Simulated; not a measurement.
# TaRu: band-structure calculation (part 2 of 3)

Continued. System: TaRu (slab, 16 atoms in the cell). Method: DFT PBEsol, spin-orbit coupling, plane waves, PAW; cutoff 420 eV, 10×5×1 k-mesh, Gaussian smearing of 0.1 eV. The structure derives from an entry of the Crystallography Open Database. It belongs to a series of runs on one base structure; here: bands of the relaxed slab with spin-orbit coupling.

Geometry of the input (Å; fractional positions):
```
3.3872  0.0000  0.0000
0.0000  6.7607  0.0000
0.0000  0.0000  25.1410
Ta 0.5000  0.6908  0.3080
Ru 0.0000  0.4058  0.3290
Ta 0.5000  0.1104  0.3452
Ru 0.0000  0.8075  0.3780
Ta 0.5000  0.4885  0.4067
Ru 0.0000  0.1922  0.4323
Ta 0.5000  0.9007  0.4580
Ru 0.0000  0.5990  0.4866
Ta 0.5000  0.2940  0.5140
Ru 0.0000  -0.0027  0.5403
Ta 0.5000  0.6946  0.5680
Ru 0.0000  0.3967  0.5929
Ta 0.5000  0.0926  0.6265
Ru 0.0000  0.7829  0.6449
Ta 0.5000  0.5135  0.6784
Ru 0.0000  0.2335  0.6912
```

### Output, continued
```
  k-point 0: bands = ["-65.9448", "-65.9448", "-65.8779", "-65.8779", "-65.8591", "-65.8591", "-65.8484", "-65.8484", "-65.8204", "-65.8204", ... 98 levels left out ..., "-25.4763", "-25.4763", "-25.4219", "-25.4219", "-25.4049", "-25.4049", "-25.3664", "-25.3664", "-25.3609", "-25.3609", "-25.3509", "-25.3509", "-25.3182", "-25.3182", "-25.2754", "-25.2754", "-25.2382", "-25.2382", "-25.1549", "-25.1549", "-1.3836", "-1.3836", "-0.3260", "-0.3260", "0.9110", "0.9110", "1.1678", "1.1678", "1.3225",
      "1.3225", "1.3744", "1.3744", "1.5204", "1.5204", "1.5854", "1.5854", "1.7176", "1.7176", "1.8297", "1.8297", "1.9369", "1.9369", "2.0182", "2.0182", "2.1673", "2.1673", "2.2719", "2.2719", "2.3471", "2.3471", "2.5750", "2.5750", "2.8586", "2.8586", "2.9569", "2.9569", "2.9731", "2.9731", "2.9945", "2.9945", "3.2422", "3.2422", "3.3135", "3.3135", "3.3665", "3.3665", "3.4482", "3.4482", "3.4857",
      "3.4857", "3.6610", "3.6610", "3.7630", "3.7630", "3.8390", "3.8390", "3.8837", "3.8837", "4.1220", "4.1220", "4.2163", "4.2163", "4.2747", "4.2747", "4.3984", "4.3984", "4.4213", "4.4213", "4.5627", "4.5627", "4.6091", "4.6091", "4.6836", "4.6836", "4.8870", "4.8870", "4.9527", "4.9527", "5.0363", "5.0363", "5.1185", "5.1185", "5.1740", "5.1740", "5.2510", "5.2510", "5.3850", "5.3850", "5.5469",
      "5.5469", "5.6536", "5.6536", "5.7538", "5.7538", "5.9359", "5.9359", "6.2465", "6.2465", "6.4924", "6.4924", "6.8649", "6.8649", "7.0452", "7.0452", "7.2196", "7.2196", "7.2370", "7.2370", "7.2924", "7.2924", "7.3924", "7.3924", "7.4909", "7.4909", "7.5930", "7.5930", "7.6661", "7.6661", "7.8102", "7.8102", "7.9739", "7.9739", "8.0827", "8.0827", "8.1485", "8.1485", "8.2928", "8.2928", "8.3610",
      "8.3610", "8.4860", "8.4860", "8.5415", "8.5415", "8.5874", "8.5874", "8.7205", "8.7205", "8.7734", "8.7734", "8.8186", "8.8186", "8.9551", "8.9551", "9.0072", "9.0072", "9.0697", "9.0697", "9.1065", "9.1065", "9.3266", "9.3266", "9.4906", "9.4906", "9.5339", "9.5339", "9.6341", "9.6341", "9.8543", "9.8543", "9.9310", "9.9310", "10.0019", "10.0019", "10.3425", "10.3425", "10.4898", "10.4898", "10.7285",
      "10.7285", "10.9226", "10.9226", "11.0181", "11.0181", "11.0536", "11.0536", "11.2614", "11.2614", "11.4121", "11.4121"]
  k-point 1: bands = ["-65.9448", "-65.9448", "-65.8776", "-65.8776", "-65.8596", "-65.8596", "-65.8483", "-65.8483", "-65.8204", "-65.8204", ... 98 levels left out ..., "-25.4754", "-25.4693", "-25.4227", "-25.4208", "-25.4135", "-25.4041", "-25.3778", "-25.3764", "-25.3650", "-25.3642", "-25.3499", "-25.3457", "-25.3252", "-25.3204", "-25.2842", "-25.2809", "-25.2333", "-25.2208", "-25.1745", "-25.1574", "-1.1916", "-1.1907", "-0.1594", "-0.1568", "0.9516", "0.9559", "0.9974", "1.0000", "1.1939",
      "1.1949", "1.3096", "1.3097", "1.4446", "1.4459", "1.6017", "1.6030", "1.6725", "1.6800", "1.7377", "1.7452", "1.8685", "1.8695", "2.0281", "2.0352", "2.1529", "2.1605", "2.2899", "2.2972", "2.4464", "2.4598", "2.5342", "2.5351", "2.7056", "2.7083", "2.7691", "2.7716", "2.8432", "2.8523", "2.9580", "2.9710", "3.0485", "3.0558", "3.1386", "3.1398", "3.2953", "3.3016", "3.4417", "3.4547", "3.5139",
      "3.5200", "3.6433", "3.6439", "3.7713", "3.7746", "3.8339", "3.8516", "3.9369", "3.9437", "4.1298", "4.1356", "4.2102", "4.2115", "4.3590", "4.3671", "4.4629", "4.4709", "4.4944", "4.5101", "4.6240", "4.6433", "4.6713", "4.6940", "4.8128", "4.8151", "4.9407", "4.9546", "4.9825", "5.0038", "5.0700", "5.0916", "5.2144", "5.2485", "5.2638", "5.2784", "5.3244", "5.3454", "5.3955", "5.3968", "5.5469",
      "5.5549", "5.7211", "5.7411", "5.8080", "5.8113", "6.0399", "6.0601", "6.2043", "6.2115", "6.6649", "6.6752", "6.8427", "6.8575", "6.9924", "7.0025", "7.1384", "7.1401", "7.2712", "7.3055", "7.3922", "7.3932", "7.4584", "7.4900", "7.6014", "7.6087", "7.6357", "7.6889", "7.7357", "7.7450", "7.7927", "7.8544", "7.8816", "7.8865", "8.0031", "8.0139", "8.1749", "8.2070", "8.2979", "8.3136", "8.3712",
      "8.3725", "8.4199", "8.4229", "8.4866", "8.4926", "8.5815", "8.5866", "8.6629", "8.6760", "8.7505", "8.7544", "8.7911", "8.8176", "8.9210", "8.9222", "8.9639", "8.9908", "9.0248", "9.0579", "9.0960", "9.1057", "9.2348", "9.2455", "9.3571", "9.3730", "9.5434", "9.5443", "9.6077", "9.6205", "9.9633", "9.9755", "10.0334", "10.0520", "10.1574", "10.1942", "10.2971", "10.3497", "10.4937", "10.5213", "10.5492",
      "10.6251", "10.8126", "10.8491", "10.8887", "10.9139", "11.1002", "11.1169", "11.1434", "11.1523", "11.4143", "11.4353"]
  k-point 2: bands = ["-65.9447", "-65.9447", "-65.8772", "-65.8772", "-65.8602", "-65.8602", "-65.8481", "-65.8481", "-65.8204", "-65.8204", ... 98 levels left out ..., "-25.4705", "-25.4638", "-25.4305", "-25.4280", "-25.4132", "-25.4107", "-25.3893", "-25.3886", "-25.3684", "-25.3583", "-25.3495", "-25.3479", "-25.3366", "-25.3337", "-25.2898", "-25.2857", "-25.2220", "-25.2155", "-25.1877", "-25.1746", "-0.6456", "-0.6445", "0.1537", "0.1539", "0.3152", "0.3186", "0.9760", "0.9771", "0.9977",
      "0.9997", "1.1963", "1.1994", "1.3452", "1.3473", "1.5868", "1.5964", "1.6584", "1.6665", "1.9034", "1.9095", "1.9551", "1.9624", "2.0693", "2.0734", "2.1138", "2.1142", "2.1506", "2.1623", "2.4419", "2.4421", "2.4609", "2.4612", "2.5139", "2.5277", "2.5988", "2.6000", "2.6056", "2.6103", "2.7039", "2.7110", "2.8882", "2.8882", "3.0360", "3.0416", "3.2352", "3.2422", "3.3362", "3.3367", "3.3925",
      "3.4002", "3.5241", "3.5261", "3.8265", "3.8277", "3.8996", "3.9002", "4.1046", "4.1069", "4.1446", "4.1453", "4.2400", "4.2454", "4.4065", "4.4121", "4.6386", "4.6504", "4.6776", "4.6881", "4.7658", "4.7708", "4.9090", "4.9549", "4.9728", "4.9939", "5.0919", "5.1135", "5.1251", "5.1620", "5.1655", "5.1727", "5.2382", "5.2739", "5.3429", "5.3507", "5.4098", "5.4167", "5.5273", "5.5313", "5.6103",
      "5.6168", "5.7299", "5.7456", "5.7910", "5.8096", "6.0924", "6.1342", "6.4310", "6.4411", "6.7073", "6.7212", "6.8622", "6.8716", "6.9748", "6.9960", "7.0824", "7.0916", "7.2562", "7.2591", "7.3886", "7.4115", "7.5579", "7.5781", "7.5896", "7.6355", "7.6965", "7.7011", "7.7924", "7.8020", "7.8231", "7.8468", "7.9715", "8.0092", "8.0987", "8.1011", "8.1119", "8.1310", "8.1920", "8.2449", "8.3387",
      "8.3506", "8.3737", "8.4436", "8.4801", "8.5111", "8.5114", "8.5320", "8.5701", "8.6444", "8.6662", "8.6694", "8.8358", "8.8619", "8.8733", "8.9028", "8.9766", "9.0154", "9.0602", "9.0837", "9.1402", "9.1609", "9.2228", "9.2244", "9.3380", "9.3481", "9.4978", "9.5264", "9.5972", "9.6487", "9.7236", "9.7481", "9.8180", "9.8331", "10.1103", "10.1664", "10.2710", "10.2913", "10.3968", "10.4167", "10.4616",
      "10.4972", "10.7666", "10.7946", "10.9741", "10.9876", "11.3067", "11.3124", "11.3326", "11.3499", "11.3860", "11.4248"]
  k-point 17: bands = ["-65.9406", "-65.9406", "-65.8736", "-65.8736", "-65.8567", "-65.8567", "-65.8448", "-65.8448", "-65.8168", "-65.8168", ... 98 levels left out ..., "-25.5552", "-25.5536", "-25.5272", "-25.5252", "-25.4973", "-25.4969", "-25.4795", "-25.4792", "-25.4575", "-25.4529", "-25.4058", "-25.4048", "-25.3760", "-25.3678", "-25.3292", "-25.3190", "-25.2681", "-25.2657", "-25.2023", "-25.1908", "1.0271", "1.0285", "1.3987", "1.3992", "1.4412", "1.4428", "1.5302", "1.5342", "1.7757",
      "1.7761", "1.8050", "1.8051", "1.9138", "1.9142", "2.1396", "2.1596", "2.2033", "2.2071", "2.4119", "2.4416", "2.7152", "2.7224", "2.7856", "2.8138", "2.9575", "2.9689", "3.0471", "3.0600", "3.1559", "3.1685", "3.2851", "3.2960", "3.3169", "3.3446", "3.3900", "3.3981", "3.5174", "3.5277", "3.5759", "3.5824", "3.6394", "3.6517", "3.6753", "3.6835", "3.7211", "3.7395", "3.8139", "3.8207", "3.8363",
      "3.8509", "3.8898", "3.9205", "3.9941", "4.0152", "4.0860", "4.1006", "4.2182", "4.2434", "4.2503", "4.2682", "4.3230", "4.3373", "4.3684", "4.3760", "4.4641", "4.4704", "4.4961", "4.5307", "4.6087", "4.6265", "4.7791", "4.8054", "4.8307", "4.8545", "5.0035", "5.0332", "5.1187", "5.1472", "5.2455", "5.2571", "5.2780", "5.2922", "5.3301", "5.4253", "5.4506", "5.5260", "5.6699", "5.7040", "5.8198",
      "5.8547", "5.9570", "5.9602", "6.0904", "6.1226", "6.1538", "6.1587", "6.2648", "6.2750", "6.3405", "6.3544", "6.4352", "6.4563", "6.5125", "6.5296", "6.5736", "6.5761", "6.6838", "6.7136", "6.7648", "6.7831", "6.8083", "6.8129", "7.0296", "7.0535", "7.1080", "7.1132", "7.3162", "7.3535", "7.4903", "7.4963", "7.5700", "7.5746", "7.6448", "7.6500", "7.8091", "7.8257", "8.0454", "8.0552", "8.1907",
      "8.2434", "8.3251", "8.3571", "8.4786", "8.4901", "8.5822", "8.5837", "8.6290", "8.6508", "8.7893", "8.7924", "9.1129", "9.1481", "9.3194", "9.3446", "9.4092", "9.4282", "9.4709", "9.4851", "9.6375", "9.6568", "9.7949", "9.8193", "9.9075", "9.9115", "10.1096", "10.1142", "10.1541", "10.1622", "10.4065", "10.4290", "10.4623", "10.4709", "10.4943", "10.5207", "10.7618", "10.7913", "10.8744", "10.8789", "10.9948",
      "11.0141", "11.0916", "11.1048", "11.2226", "11.2229", "11.3761", "11.3802", "11.5917", "11.5929", "11.7249", "11.7593"]
--- Löwdin populations: 16 sites ---
  site symbol       q [e]
     0     Ta     12.7598
     1     Ru     16.1737
     2     Ta     12.7091
     3     Ru     16.0969
     4     Ta     12.6410
     5     Ru     16.0889
     6     Ta     12.6710
     7     Ru     16.1245
     8     Ta     12.6763
     9     Ru     16.1061
    10     Ta     12.6307
    11     Ru     16.0526
    12     Ta     12.6446
    13     Ru     16.1763
    14     Ta     12.6476
    15     Ru     16.1570
  spilling = 0.007086 (of n_electrons = 232.000000)
```

### File populations.tsv
```
# site	symbol	l	j	q
# orbitals = lowdin
# n_electrons = 232.000000
# spilling = 0.007086
0	Ta	0_5S	0.5	1.965265
0	Ta	0_6S	0.5	1.048016
0	Ta	1_5P	0.5	1.994332
0	Ta	1_5P	1.5	3.983761
0	Ta	2_5D	1.5	1.693727
0	Ta	2_5D	2.5	2.074716
1	Ru	0_4S	0.5	1.955394
1	Ru	0_5S	0.5	0.854711
1	Ru	1_4P	0.5	1.994129
1	Ru	1_4P	1.5	3.987397
1	Ru	2_4D	1.5	3.071560
1	Ru	2_4D	2.5	4.310463
2	Ta	0_5S	0.5	1.961063
2	Ta	0_6S	0.5	0.939006
2	Ta	1_5P	0.5	1.996592
2	Ta	1_5P	1.5	3.989649
2	Ta	2_5D	1.5	1.697210
2	Ta	2_5D	2.5	2.125628
3	Ru	0_4S	0.5	1.948887
3	Ru	0_5S	0.5	0.835458
3	Ru	1_4P	0.5	1.995238
3	Ru	1_4P	1.5	3.989556
3	Ru	2_4D	1.5	3.048170
3	Ru	2_4D	2.5	4.279632
4	Ta	0_5S	0.5	1.947073
4	Ta	0_6S	0.5	0.849667
4	Ta	1_5P	0.5	1.996978
4	Ta	1_5P	1.5	3.991001
4	Ta	2_5D	1.5	1.654674
4	Ta	2_5D	2.5	2.201635
5	Ru	0_4S	0.5	1.949620
5	Ru	0_5S	0.5	0.807544
5	Ru	1_4P	0.5	1.995366
5	Ru	1_4P	1.5	3.989771
5	Ru	2_4D	1.5	3.056492
5	Ru	2_4D	2.5	4.290074
6	Ta	0_5S	0.5	1.949288
6	Ta	0_6S	0.5	0.866815
6	Ta	1_5P	0.5	1.997016
6	Ta	1_5P	1.5	3.990663
6	Ta	2_5D	1.5	1.675140
6	Ta	2_5D	2.5	2.192033
7	Ru	0_4S	0.5	1.950431
7	Ru	0_5S	0.5	0.822410
7	Ru	1_4P	0.5	1.995302
7	Ru	1_4P	1.5	3.989728
7	Ru	2_4D	1.5	3.067599
7	Ru	2_4D	2.5	4.299029
8	Ta	0_5S	0.5	1.949014
8	Ta	0_6S	0.5	0.870361
8	Ta	1_5P	0.5	1.997049
8	Ta	1_5P	1.5	3.990829
8	Ta	2_5D	1.5	1.670777
8	Ta	2_5D	2.5	2.198319
9	Ru	0_4S	0.5	1.951655
9	Ru	0_5S	0.5	0.815787
9	Ru	1_4P	0.5	1.995629
9	Ru	1_4P	1.5	3.990433
9	Ru	2_4D	1.5	3.064842
9	Ru	2_4D	2.5	4.287733
10	Ta	0_5S	0.5	1.947545
10	Ta	0_6S	0.5	0.858524
10	Ta	1_5P	0.5	1.997173
10	Ta	1_5P	1.5	3.991316
10	Ta	2_5D	1.5	1.649683
10	Ta	2_5D	2.5	2.186464
11	Ru	0_4S	0.5	1.950958
11	Ru	0_5S	0.5	0.807211
11	Ru	1_4P	0.5	1.996221
11	Ru	1_4P	1.5	3.991575
11	Ru	2_4D	1.5	3.039988
11	Ru	2_4D	2.5	4.266628
12	Ta	0_5S	0.5	1.951103
12	Ta	0_6S	0.5	0.890009
12	Ta	1_5P	0.5	1.997008
12	Ta	1_5P	1.5	3.990633
12	Ta	2_5D	1.5	1.653966
12	Ta	2_5D	2.5	2.161872
13	Ru	0_4S	0.5	1.955540
13	Ru	0_5S	0.5	0.838802
13	Ru	1_4P	0.5	1.994711
13	Ru	1_4P	1.5	3.988592
13	Ru	2_4D	1.5	3.076191
13	Ru	2_4D	2.5	4.322492
14	Ta	0_5S	0.5	1.958941
14	Ta	0_6S	0.5	0.974637
14	Ta	1_5P	0.5	1.995772
14	Ta	1_5P	1.5	3.987190
14	Ta	2_5D	1.5	1.653207
14	Ta	2_5D	2.5	2.077825
15	Ru	0_4S	0.5	1.963587
15	Ru	0_5S	0.5	0.810529
15	Ru	1_4P	0.5	1.993246
15	Ru	1_4P	1.5	3.985256
15	Ru	2_4D	1.5	3.080596
15	Ru	2_4D	2.5	4.323739
```

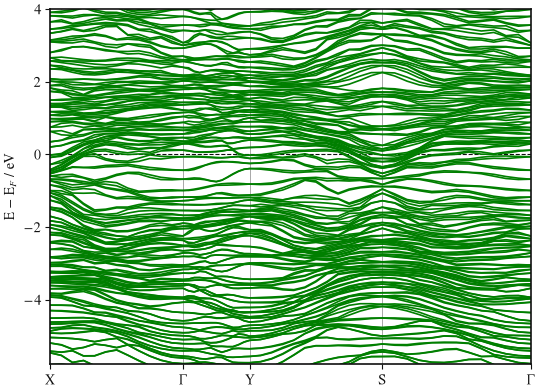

Fig. 1: Band structure along X–Γ–Y–S–Γ, with energies from the Fermi level. Bands cross the Fermi level: a metal at this level of theory.

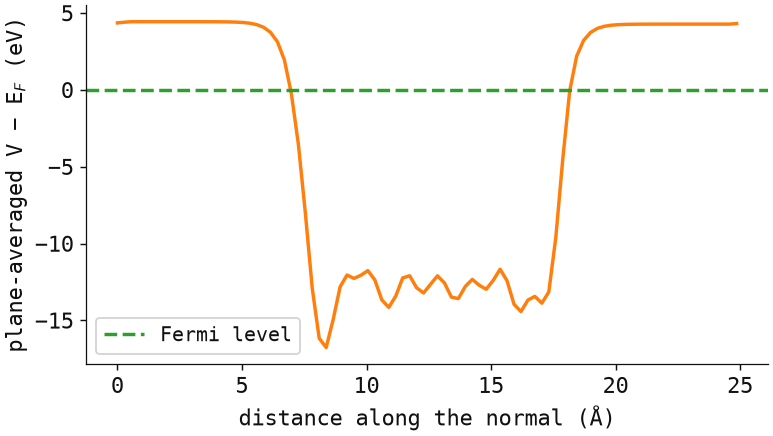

Fig. 2: Plane average of the electrostatic potential energy of an electron across the cell, from the Fermi level. The vacuum level lies 4.28 eV above the Fermi level on the upper side and 4.43 eV on the lower.

The PBEsol single point with spin-orbit coupling behind this (16 atoms in its input) took 8.5 min (wall time) on 8 threads of AMD EPYC 9R45 (Zen 5), with a peak memory of 14 GiB. The command was `dft run input.yaml --threads 8 --pin off --max-ram 15360MiB --backend cpu --events-out ev --progress --plain --runs-dir out`. The host was shared with other jobs. The program was a development build.
